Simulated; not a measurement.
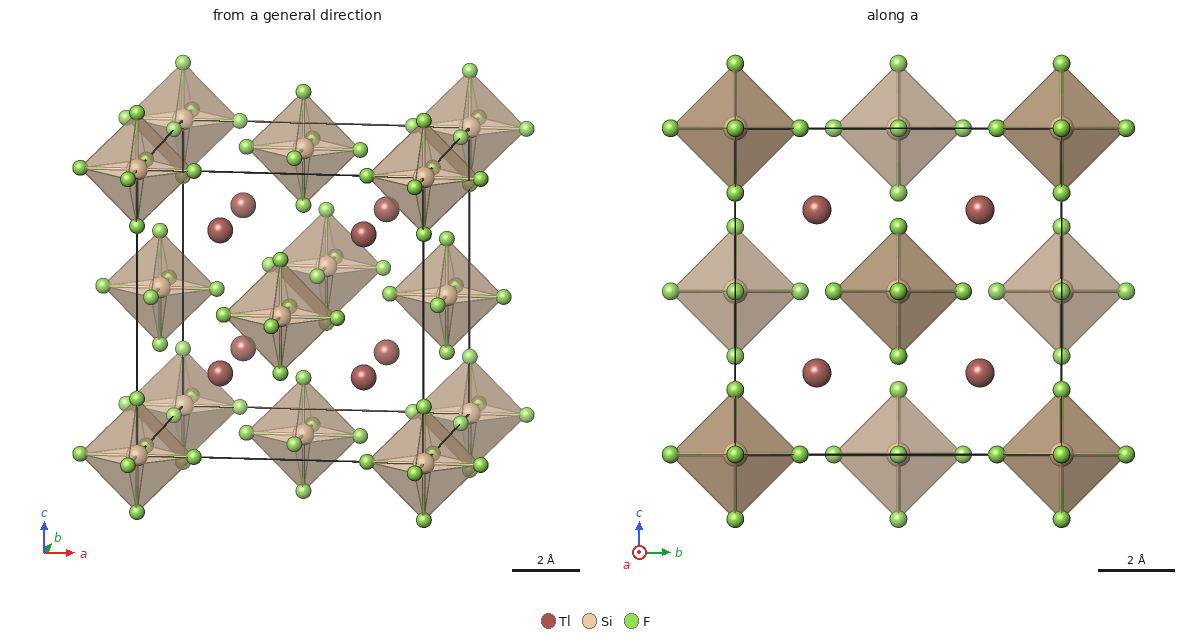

Structure drawing (polyhedral), viewed from a general direction and along the a axis. The edges of the conventional unit cell are marked. Some neighbours outside the box are added.

The lattice constants are a = 8.69 Å, b = 8.69 Å, c = 8.69 Å, α = 90.00°, β = 90.00°, γ = 90.00°.

The composition is Tl2SiF6.

Which Bravais lattice does it have?

Face-centred cubic.

What lies around Si?

Each Si has six F in an octahedral arrangement at about 1.7 Å.

What is the topology of the bonding, in broad terms?

The bonds build separate SiF6 groups; Tl atoms get no bond from the drawing's distance rule.

Name the polyhedra and say how they connect.

The polyhedra are SiF6 octahedra; they share no atoms with one another.

Origin of the cell: a structure listed in the Materials Project. A relaxation with DFT PBE, scalar-relativistic, plane waves, PAW gave the geometry drawn.

Timing: the PBE cell relaxation behind this (9 atoms in its input) took 19 s on one thread of Arm Neoverse V1, with a peak memory of 0.43 GiB. The host was shared with other jobs. The program was a development build.
